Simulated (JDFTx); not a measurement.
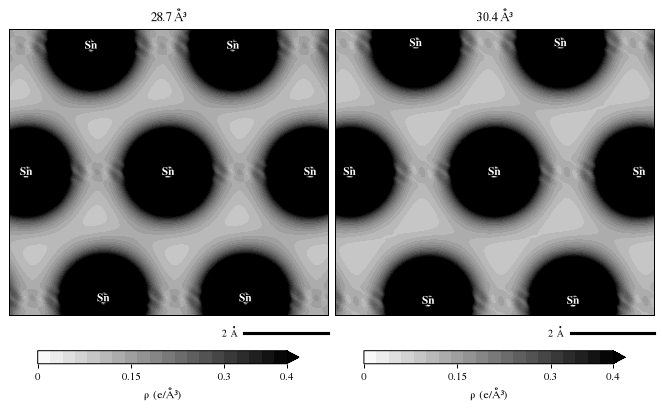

Sn. The valence charge density (pseudo) of cells scaled evenly to different volumes (given per atom above each panel), on the (101̄) plane of each (indices in the axes of the cell below), at one length scale and on one colour scale.

A structure from a database of computed crystals, not necessarily the ambient phase.

Theory: Kohn-Sham DFT of a periodic cell, PBE, PseudoDojo-SR-PBE-0.5-standard in JDFTx.

The density is the valence pseudo-density of a pseudopotential calculation; it isn't the true density close to the nuclei.

The largest cell:

```yaml
crystal:
  lattice:
    - [-1.76040, 1.81037, 2.38420]
    - [1.76040, -1.81037, 2.38420]
    - [1.76040, 1.81037, -2.38420]
  atoms:
    - { symbol: Sn, position: [0.00000, 0.00000, 0.00000] }
```

| volume (Å³/atom) | Sn–Sn contact in the plane (Å) | ρ at its midpoint (e/Å³) | pressure (GPa) | 
| --- | --- | --- | --- |
| 28.67 | 3.406 | 0.171 | −1.0 | 
| 29.82 | 3.451 | ? | ? | 
| 30.39 | 3.473 | 0.157 | −3.2 | 

> What values belong in the row with question marks?

Over the known rows ln ρ falls by 1.27 per Å of Sn–Sn distance (the line through the two), which gives 0.161 e/Å³ at 3.451 Å; the calculation gives 0.161 e/Å³. For the pressure, a straight line in volume between the neighbouring rows gives −2.5 GPa; the calculation gives −2.6.

Run times: 3 timed runs behind this (PBE equation of state) took 2.5 min of wall time each, on one thread of Arm Neoverse V1. Launch command: `jdftx -c 1 -i Sn.in -o Sn.out`. The hosts were shared with other jobs.
